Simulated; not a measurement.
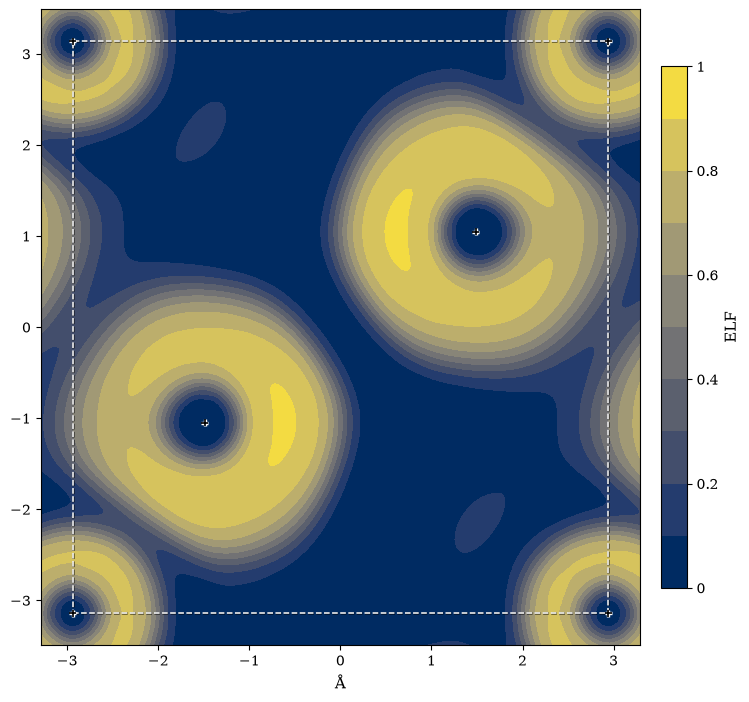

The electron localisation function on a plane through atoms (crosses mark nuclei in the plane).

The calculation used DFT PBEsol, scalar-relativistic, plane waves, PAW.

Candidates:
A. MoS2 (slab), a = 3.12 Å, b = 6.35 Å, c = 26.68 Å, α = 90.00°, β = 90.00°, γ = 90.00°. Computed without spin polarisation.
B. Ta (slab), a = 2.95 Å, b = 2.95 Å, c = 23.26 Å, α = 90.00°, β = 90.00°, γ = 90.00°. Relaxed with some atoms or directions held in place (force components of up to 0.6 eV/Å remain).
C. ZrS2, a = 3.63 Å, b = 3.63 Å, c = 5.88 Å, α = 90.00°, β = 90.00°, γ = 120.00°. Space group P-3m1.

**Which candidate gave the map?**

Candidate C: ZrS2 on the (110) plane of the conventional cell, which holds Zr and S. Zr–S (2.55 Å): the ELF peaks at about 0.85 in the valence shell of S, 0.8 Å from its nucleus, and is about 0.40 at the midpoint.

Time and hardware: 3 timed runs behind this (inputs of 3 to 15 atoms) needed 42 s to 17 min of wall time each, on 1 to 2 threads of various Arm Neoverse and Intel Xeon processors. The hosts were shared, and the program was a development build.
